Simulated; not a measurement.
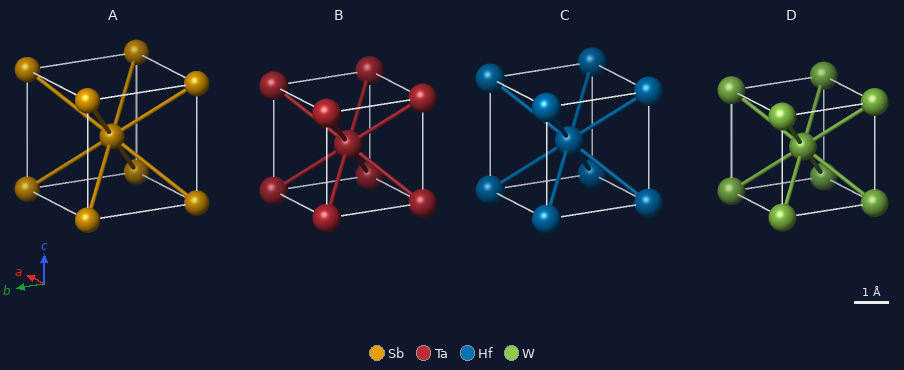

One structure type (space group Im-3m for the parent) with different elements on its sites, each relaxed in cell and atoms to zero pressure (within 0.1 GPa). Style: ball-and-stick. Shown: the conventional cell (2 times the calculation's cell), from a free direction. Lengths and directions refer to the drawn axes.

Method: DFT PBEsol, scalar-relativistic, plane waves, PAW. Set-up: plane-wave cutoff 420 eV; occupations gaussian; smearing width 0.1 eV; no spin polarisation. The k-mesh is chosen for each cell (16×16×16, 18×18×18).

### Give the formulas, and rank the crystals by volume per atom, smallest first.

D = W (15.7 Å³), B = Ta (17.7 Å³), C = Hf (21.3 Å³), A = Sb (25.9 Å³).

Time and hardware: 4 of the runs behind this (PBEsol cell relaxation) needed 12 to 17 s of wall time each, on one thread of Intel Xeon Platinum 8259CL (Skylake/Cascade Lake). The hosts were shared with other jobs. The program was a development build.
